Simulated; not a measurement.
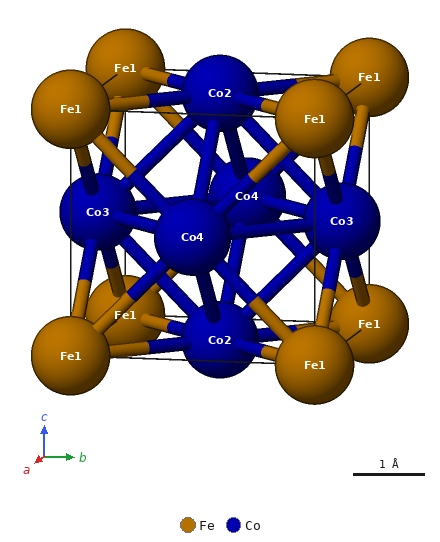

**Figure 1.** The structure as given in the input (ball-and-stick view of the cell of the calculation, seen slightly off an axis; atoms are numbered from 1 in the order of the input). An atom can appear more than once, as a periodic image.

## Two runs on FeCo3

System: FeCo3 (Pm-3m, 4 atoms in the cell).
Method of run A: DFT LDA, scalar-relativistic, plane waves, PAW, spin-polarised.

The structure derives from a Materials Project entry. Text and figures count atoms from 1; the logs count them from 0 in places.

### The input, run A
```yaml
crystal:
  lattice:
    - [3.53570262, 0.0, 0.0]
    - [0.0, 3.53570262, 0.0]
    - [0.0, 0.0, 3.53570262]
  atoms:
    - { symbol: Fe, position: [0.0, 0.0, 0.0], spin: 2.85 }
    - { symbol: Co, position: [0.5, 0.5, 0.0], spin: 1.83 }
    - { symbol: Co, position: [0.5, 0.0, 0.5], spin: 1.83 }
    - { symbol: Co, position: [0.0, 0.5, 0.5], spin: 1.83 }
basis:
  ecutwfc: 420
kpoints:
  mp_grid: { grid: [12, 12, 12] }
hamiltonian:
  xc: lda
scf:
  occupations: { method: gaussian, width: 0.1 }
output:
  forces: true
  stress: true
  eigenvalues: true
  populations: true
magnetization:
  spin_polarized: true
```

Command:
```bash
dft run input.yaml --threads 1 --pin off --max-ram 2560MiB --backend cpu --events-out ev --progress --plain --runs-dir out
```

Hardware: 1 thread of Intel Xeon @ 2.70GHz, 189 GiB of memory available, shared host.

### Output, shortened to warnings, some set-up lines, iterations and results (run A)
```
Basis set: ecut = 420 eV, 847 PW (Γ)
Symmetry: 48 space group operations
k-points: 84 of 1728
Initial density: superposition of atomic densities (chi_scale 0.1, normalization cell)
[...]
SCF iter   1: F=—  HF=-19607.465474 eV  |F-HF|=—  |Δ(HF+E_count)|=         —  Δρ=1.01e-1 (↑1.01e-1 ↓6.78e-2)  dr2=6.21e0  dr2_m=5.23e-1  M=6.552 μB ∫|m|=6.702 μB  β_m=0.30  …
SCF iter   2: F=—  HF=-19605.282862 eV  |F-HF|=—  |Δ(HF+E_count)|=    2.18e0  Δρ=4.20e-2 (↑1.43e-2 ↓4.20e-2)  dr2=3.72e-1  dr2_m=2.79e-1  M=7.519 μB ∫|m|=7.723 μB  β_m=0.32  …
SCF iter   3: F=—  HF=-19606.170066 eV  |F-HF|=—  |Δ(HF+E_count)|=   8.87e-1  Δρ=2.14e-2 (↑2.14e-2 ↓1.96e-2)  dr2=3.42e-2  dr2_m=1.51e-1  M=7.530 μB ∫|m|=7.777 μB  β_m=0.55  …
SCF iter   4: F=—  HF=-19607.368781 eV  |F-HF|=—  |Δ(HF+E_count)|=    1.20e0  Δρ=1.90e-2 (↑1.90e-2 ↓8.50e-3)  dr2=1.09e-1  dr2_m=4.10e-2  M=7.349 μB ∫|m|=7.653 μB  β_m=0.77  …
SCF iter   5: F=—  HF=-19607.897837 eV  |F-HF|=—  |Δ(HF+E_count)|=   5.29e-1  Δρ=1.21e-2 (↑1.21e-2 ↓4.97e-3)  dr2=2.10e-2  dr2_m=2.69e-2  M=7.207 μB ∫|m|=7.554 μB  β_m=0.81  …
SCF iter   6: F=—  HF=-19607.925679 eV  |F-HF|=—  |Δ(HF+E_count)|=   2.78e-2  Δρ=8.53e-3 (↑8.53e-3 ↓2.67e-3)  dr2=2.09e-2  dr2_m=8.81e-3  M=7.184 μB ∫|m|=7.541 μB  β_m=0.74  …
SCF iter   7: F=—  HF=-19607.925859 eV  |F-HF|=—  |Δ(HF+E_count)|=   1.80e-4  Δρ=3.82e-3 (↑3.82e-3 ↓8.57e-4)  dr2=4.44e-3  dr2_m=1.74e-3  M=7.184 μB ∫|m|=7.544 μB  β_m=0.87  …
SCF iter   8: F=—  HF=-19607.925798 eV  |F-HF|=—  |Δ(HF+E_count)|=   6.18e-5  Δρ=7.49e-4 (↑7.49e-4 ↓6.49e-4)  dr2=3.77e-4  dr2_m=5.64e-5  M=7.179 μB ∫|m|=7.542 μB  β_m=0.91  …
SCF iter   9: F=—  HF=-19607.925850 eV  |F-HF|=—  |Δ(HF+E_count)|=   5.23e-5  Δρ=4.23e-4 (↑1.21e-4 ↓4.23e-4)  dr2=9.45e-5  dr2_m=1.10e-5  M=7.176 μB ∫|m|=7.539 μB  β_m=0.96  …
SCF iter  10: F=—  HF=-19607.925868 eV  |F-HF|=—  |Δ(HF+E_count)|=   1.78e-5  Δρ=6.58e-5 (↑4.84e-5 ↓6.58e-5)  dr2=3.95e-6  dr2_m=1.21e-7  M=7.177 μB ∫|m|=7.541 μB  β_m=0.90  …
SCF iter  11: F=—  HF=-19607.925868 eV  |F-HF|=—  |Δ(HF+E_count)|=   1.27e-7  Δρ=4.66e-5 (↑4.66e-5 ↓4.57e-5)  dr2=2.18e-6  dr2_m=1.26e-8  M=7.177 μB ∫|m|=7.540 μB  β_m=0.77  …
SCF iter  12: F=—  HF=-19607.925868 eV  |F-HF|=—  |Δ(HF+E_count)|=   7.14e-8  Δρ=9.62e-6 (↑3.41e-6 ↓9.62e-6)  dr2=5.36e-8  dr2_m=8.50e-9  M=7.177 μB ∫|m|=7.540 μB  β_m=0.88  …
SCF iter  13: F=-19607.925868 eV  HF=-19607.925868 eV  |F-HF|=3.98e-9  |Δ(HF+E_count)|=   2.11e-8  Δρ=2.69e-6 (↑1.74e-6 ↓2.69e-6)  dr2=5.74e-9  dr2_m=3.65e-10  M=7.177 μB …
SCF 1 converged in 13 iterations: F = -19607.925868 eV  dr2 = 5.74e-9
SCF converged after 13 iterations
Magnetization: 7.1773 μB (37.0887 up, 29.9113 down)
Absolute magnetization: 7.5415 μB (∫|ρ↑−ρ↓|, with the PAW one-centre terms)
Spin contamination: 0.0903 ħ² per cell (⟨S²⟩ above its minimum at these occupations)
Per-site moments (μB) at R_I (Å): [(2.516478222835793, 1.0312992107801802), (1.6027971046857405, 1.0312992107801802), (1.6027971046857403, 1.0312992107801802), (1.6027971046857399, 1.0312992107801802)]
Free energy (F): -19607.925868 eV
Harris-Foulkes:  -19607.925868 eV  (|F-HF|=3.98e-9)
Internal energy: -19607.904543 eV  (E = F + TS)
E sigma→0 (E₀):  -19607.915205 eV
Entropy (-TS):   -0.021325 eV (-5.331 meV/atom)
Fermi energy:    18.079956 eV
--- Per-component energies (eV) ---
  E_band       = -963.104082
  E_kinetic    = 1711.338599
  E_local      = -10632.264555  (includes V_loc(G=0)·N_el)
  E_nonlocal   = 1601.397612
  E_hartree    = 4443.122242
  E_xc         = -589.296230
  E_vxc        = -764.552040  (∫ρ·V_xc dr)
  E_paw        = -5662.812218  (= ΣΔE_a)
  E_vpaw       = -1765.278332  (= ΣTr[D̂ρ^β])
  E_aug_tail   = 0.000894  (compensation charges beyond the density's cutoff)
  E_ewald      = -10481.047173
  E_core_change = 1.656287  (= ΣΔE_core)
  E_smearing   = -0.021325  (= −TS)
  E_closure    = 0.000000  (closes the sum)
  Σ components = -19607.925868   (vs F -19607.925868, Δ=0.00e0)
--- Forces (eV/Å), atoms counted from 1 ---
  atom   1  Fe    -0.00000000    -0.00000000     0.00000000
  atom   2  Co     0.00000000    -0.00000000     0.00000000
  atom   3  Co     0.00000000    -0.00000000     0.00000000
  atom   4  Co     0.00000000     0.00000000    -0.00000000
  max |Σ_I F_I| component: 5.04e-28 eV/Å
--- Stress (GPa, compression-positive) ---
      -16.951376       0.000000       0.000000
       -0.000000     -16.951376       0.000000
        0.000000       0.000000     -16.951376
  P = ⅓ Tr σ = -16.9514 GPa (-169.514 kbar)
--- Löwdin populations: 4 sites ---
  site symbol       q [e]    m [muB]
     0     Fe     15.7976     2.5731
     1     Co     16.7758     1.6028
     2     Co     16.7758     1.6028
     3     Co     16.7758     1.6028
  spilling = 0.013060 (of n_electrons = 67.000000)
```

The input of run B differs as follows (lines with − go, lines with + come):
```diff
-  ecutwfc: 420
+  ecutwfc: 500
-  xc: lda
+  xc: r2scan
```

How does run B compare with run A?

The total energies belong to different methods, so their difference says nothing on which is more stable or more accurate. The net moment of the cell goes from 7.18 to 8.17 μB. The pressure goes from −16.95 to 0.24 GPa. The functional changes from LDA to r2SCAN. The SCF takes 21 iterations against 13. The plane waves at Γ go from 847 to 1141. On the same kind of shared host run B took about 3.2 times as long.

### Output, shortened to warnings, some set-up lines, iterations and results (run B)
```
Basis set: ecut = 500 eV, 1141 PW (Γ), exchange–correlation on 108×108×108 points (64 copies of the dense FFT grid, shifted against one another)
Symmetry: 48 space group operations
k-points: 84 of 1728
Initial density: superposition of atomic densities (chi_scale 0.1, normalization cell)
[...]
SCF iter   1: F=—  HF=-19878.591486 eV  |F-HF|=—  |Δ(HF+E_count)|=         —  Δρ=1.06e-1 (↑1.41e-2 ↓1.06e-1)  dr2=3.65e0  dr2_τ=3.09e-2  dr2_m=9.62e-1  M=8.199 μB ∫|m|=8.553 …
SCF iter   2: F=—  HF=-19877.958353 eV  |F-HF|=—  |Δ(HF+E_count)|=   6.33e-1  Δρ=3.06e-2 (↑1.06e-2 ↓3.06e-2)  dr2=3.07e-1  dr2_τ=2.89e-2  dr2_m=1.14e-1  M=8.212 μB ∫|m|=8.971 …
SCF iter   3: F=—  HF=-19879.049000 eV  |F-HF|=—  |Δ(HF+E_count)|=    1.09e0  Δρ=1.08e-2 (↑9.56e-3 ↓1.08e-2)  dr2=5.44e-2  dr2_τ=1.96e-3  dr2_m=1.95e-3  M=8.195 μB ∫|m|=9.167 …
SCF iter   4: F=—  HF=-19879.796657 eV  |F-HF|=—  |Δ(HF+E_count)|=         —  Δρ=3.17e-2 (↑1.12e-2 ↓3.17e-2)  dr2=1.84e-1  dr2_τ=2.24e-3  dr2_m=1.36e-1  M=8.602 μB ∫|m|=9.600 …
SCF iter   5: F=—  HF=-19880.630466 eV  |F-HF|=—  |Δ(HF+E_count)|=   8.34e-1  Δρ=4.64e-2 (↑2.46e-2 ↓4.64e-2)  dr2=1.14e0  dr2_τ=3.41e-3  dr2_m=8.19e-2  M=8.248 μB ∫|m|=9.325 …
[... 12 lines ...]
SCF iter  18: F=—  HF=-19880.619232 eV  |F-HF|=—  |Δ(HF+E_count)|=   1.53e-6  Δρ=5.52e-6 (↑5.52e-6 ↓5.24e-6)  dr2=9.22e-9  dr2_τ=9.37e-10  dr2_m=2.90e-9  M=8.166 μB …
SCF iter  19: F=—  HF=-19880.619232 eV  |F-HF|=—  |Δ(HF+E_count)|=   1.84e-7  Δρ=7.44e-6 (↑3.33e-6 ↓7.44e-6)  dr2=2.35e-8  dr2_τ=2.96e-10  dr2_m=4.07e-9  M=8.166 μB …
SCF iter  20: F=—  HF=-19880.619232 eV  |F-HF|=—  |Δ(HF+E_count)|=   2.20e-7  Δρ=3.03e-6 (↑1.81e-6 ↓3.03e-6)  dr2=6.54e-9  dr2_τ=6.41e-11  dr2_m=4.87e-10  M=8.166 μB …
SCF iter  21: F=-19880.619232 eV  HF=-19880.619232 eV  |F-HF|=1.29e-8  |Δ(HF+E_count)|=   1.50e-8  Δρ=4.88e-6 (↑1.69e-6 ↓4.88e-6)  dr2=1.78e-8  dr2_τ=8.58e-11  dr2_m=1.17e-9  …
SCF 1 converged in 21 iterations: F = -19880.619232 eV  dr2 = 1.78e-8
this state was not tested for a lower state beside it, because the mixer in use, unlike msr1, does not test its closes by its own steps (another_mixer; see scf.mixing.algorithm and scf.lower_state_search)
SCF converged after 21 iterations
Magnetization: 8.1663 μB (37.5832 up, 29.4168 down)
Absolute magnetization: 9.2106 μB (∫|ρ↑−ρ↓|, with the PAW one-centre terms)
Spin contamination: 0.2780 ħ² per cell (⟨S²⟩ above its minimum at these occupations)
Per-site moments (μB) at R_I (Å): [(2.9188568472470426, 1.0312992107801802), (1.9001188320310098, 1.0312992107801802), (1.9001188320310112, 1.0312992107801802), (1.9001188320310094, 1.0312992107801802)]
Free energy (F): -19880.619232 eV
Harris-Foulkes:  -19880.619232 eV  (|F-HF|=1.29e-8)
Internal energy: -19880.607802 eV  (E = F + TS)
E sigma→0 (E₀):  -19880.613517 eV
Entropy (-TS):   -0.011431 eV (-2.858 meV/atom)
Fermi energy:    18.737182 eV
--- Per-component energies (eV) ---
  E_band       = -1048.187391
  E_kinetic    = 1710.400629
  E_local      = -10623.719909  (includes V_loc(G=0)·N_el)
  E_nonlocal   = 1593.376855
  E_hartree    = 4459.200755
  E_xc         = -585.833111
  E_vxc        = -857.483373  (∫ρ·V_xc dr)
  E_paw        = -5951.811131  (= ΣΔE_a)
  E_vpaw       = -1845.421826  (= ΣTr[D̂ρ^β])
  E_aug_tail   = 0.000377  (compensation charges beyond the density's cutoff)
  E_vtau       = 56.255493  (kinetic-family band-sum trace: ∫τ·v_τ [+ j·A + Jᵃ·Aᵃ] dr)
  E_ewald      = -10481.047173
  E_core_change = -1.175094  (= ΣΔE_core)
  E_smearing   = -0.011431  (= −TS)
  E_closure    = -0.000000  (closes the sum)
  Σ components = -19880.619232   (vs F -19880.619232, Δ=0.00e0)
--- Forces (eV/Å), atoms counted from 1 ---
  atom   1  Fe    -0.00000000    -0.00000000    -0.00000000
  atom   2  Co     0.00000000     0.00000000     0.00000000
  atom   3  Co     0.00000000    -0.00000000    -0.00000000
  atom   4  Co     0.00000000    -0.00000000    -0.00000000
  max |Σ_I F_I| component: 4.74e-28 eV/Å
--- Stress (GPa, compression-positive) ---
        0.244680      -0.000000       0.000000
       -0.000000       0.244680      -0.000000
        0.000000       0.000000       0.244680
  P = ⅓ Tr σ = 0.2447 GPa (2.447 kbar)
--- Löwdin populations: 4 sites ---
  site symbol       q [e]    m [muB]
     0     Fe     15.7338     2.9363
     1     Co     16.7580     1.8842
     2     Co     16.7580     1.8842
     3     Co     16.7580     1.8842
  spilling = 0.014810 (of n_electrons = 67.000000)
```

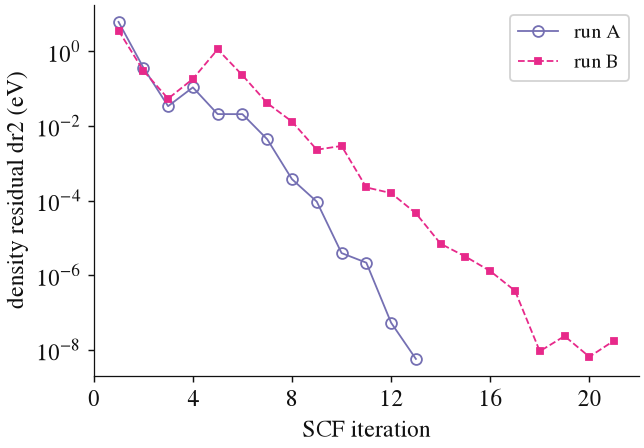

**Figure 2.** Convergence of the two runs: density residual dr2 against the SCF iteration. Run A takes 13 iterations in all, and run B takes 21.

### The two runs side by side

```csv
quantity,run A,run B
outcome,converged,converged
free energy per atom (eV),−4901.9815,−4970.1548
"energy per atom, smearing taken to zero (eV)",−4901.9788,−4970.1534
gap on the mesh (eV),0.00,0.00
net moment of the cell (μB),7.18,8.17
absolute moment of the cell (μB),7.54,9.21
pressure (GPa),−16.95,0.24
largest force (eV/Å),0.000,0.000
SCF iterations,13,21
irreducible k-points,84,84
plane waves at Γ,847,1141
wall time (shared host),29 s,94 s
```

For run A: The cell is under a tension of 17.0 GPa at this level, so it is not at its volume of zero pressure. For run B: The electronic state found may not be the lowest one. Warnings: no lower state was ruled out.
